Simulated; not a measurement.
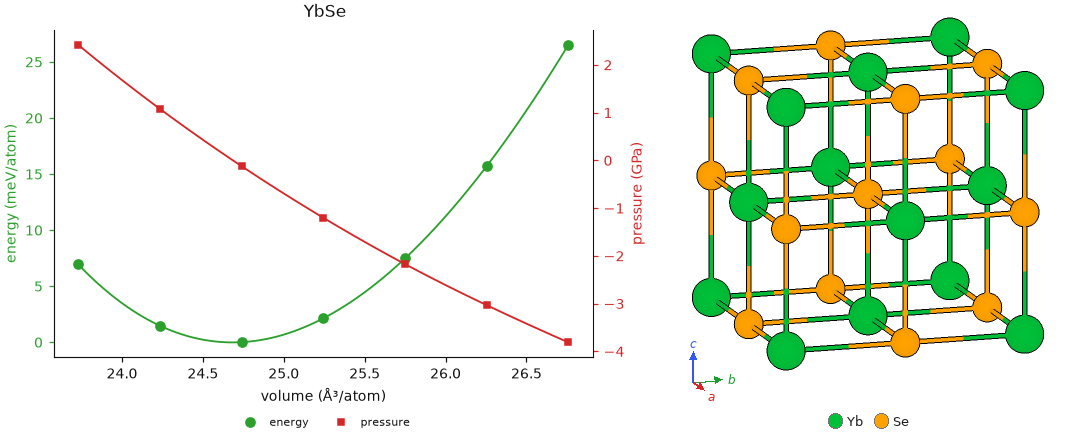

How it was computed, with an electronic-structure code: plane-wave DFT, collinear spins; energies at scaled volumes of the given cell, shape and fractions fixed, counted from the fit's minimum, third-order Birch-Murnaghan fit. Level: r2SCAN, collinear spin.

- k mesh: 8×8×8
- occupations: Fermi–Dirac
- smearing width: 0.05 eV
- potentials: built-in PAW
- wave cutoff: 500 eV
- density cutoff: 2000 eV

Cell as given: a = 4.149 Å, b = 4.149 Å, c = 4.149 Å, α = 60.00°, β = 60.00°, γ = 60.00°; 2 atoms.

Caption: Energy and pressure against volume for YbSe, space group Fm-3m (No. 225). The conventional cell is drawn beside the plot.

A third-order Birch–Murnaghan fit gives V0 = 24.68 Å³/atom, B0 = 56.3 GPa and B′ = 4.3. The energy is 6.96 meV/atom at volume 23.73 Å³/atom and 26.51 meV/atom at 26.76 Å³/atom; the lowest computed point is at volume 24.74 Å³/atom (0.02 meV/atom), and no other minimum shows. The pressure falls from 2.42 GPa at volume 23.73 Å³/atom to −3.81 GPa at 26.76 Å³/atom, and changes sign near 24.69 Å³/atom.

Note: state may lie high.

Time and hardware: the r2SCAN equation of state behind this (2 atoms in its input) took 91 s (wall time) on 2 threads of Intel Xeon Platinum 8375C (Ice Lake). The host was shared, and the program was a development build.
